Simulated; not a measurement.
Here is a crystal structure:

```
CELL_PARAMETERS angstrom
9.85356 0.00000 0.00000
0.00000 3.25063 0.00000
0.00000 0.00000 10.74123
ATOMIC_POSITIONS crystal
Hf 0.06979 0.75000 0.87500
Hf 0.10634 0.75000 0.40680
Hf 0.22672 0.75000 0.14584
Hf 0.27328 0.25000 0.64584
Hf 0.39366 0.25000 0.90680
Hf 0.43021 0.25000 0.37500
Hf 0.56979 0.75000 0.62500
Hf 0.60634 0.75000 0.09320
Hf 0.72672 0.75000 0.35416
Hf 0.77328 0.25000 0.85416
Hf 0.89366 0.25000 0.59320
Hf 0.93021 0.25000 0.12500
N 0.00868 0.75000 0.22464
N 0.10320 0.25000 0.52989
N 0.14158 0.25000 0.01749
N 0.23857 0.25000 0.28492
N 0.26143 0.75000 0.78492
N 0.35842 0.75000 0.51749
N 0.39680 0.75000 0.02989
N 0.49132 0.25000 0.72464
N 0.50868 0.75000 0.27536
N 0.60320 0.25000 0.97011
N 0.64158 0.25000 0.48251
N 0.73857 0.25000 0.21508
N 0.76143 0.75000 0.71508
N 0.85842 0.75000 0.98251
N 0.89680 0.75000 0.47011
N 0.99132 0.25000 0.77536
```

Question: Describe what this structure looks like.

Answer: The material is Hf$_{3}$N$_{4}$. The symmetry is that of Pnma (No. 62), on a primitive orthorhombic lattice. Counting shared atoms by their share gives 12 Hf, 16 N, or 28 atoms.

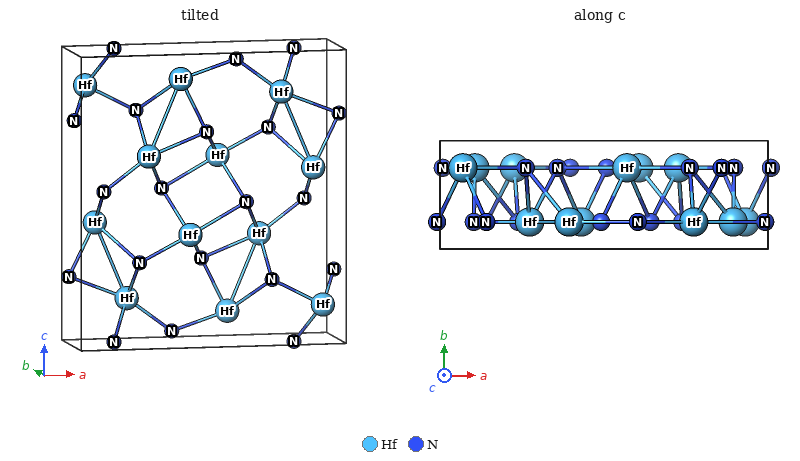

Shown here is a ball-and-stick view of the crystal, taken slightly off an axis and along the c axis. The conventional unit cell is outlined; an atom on or near a face, edge or corner is repeated at each equivalent position.

The model was built from a structure listed in the Materials Project. It is drawn as it came out of a relaxation with the program, DFT PBE, scalar-relativistic, plane waves, PAW.

Timing: the PBE cell relaxation behind this (28 atoms in its input) took 4.2 min of wall time on 4 threads of Intel Xeon Platinum 8259CL (Skylake/Cascade Lake), with a peak memory of 3.6 GiB. Launch command: `dft run input.yaml --threads 4 --pin off --max-ram 10240MiB --backend cpu --events-out ev --progress --plain --runs-dir out`. The host was shared, so the time is rough. The program was a development build.
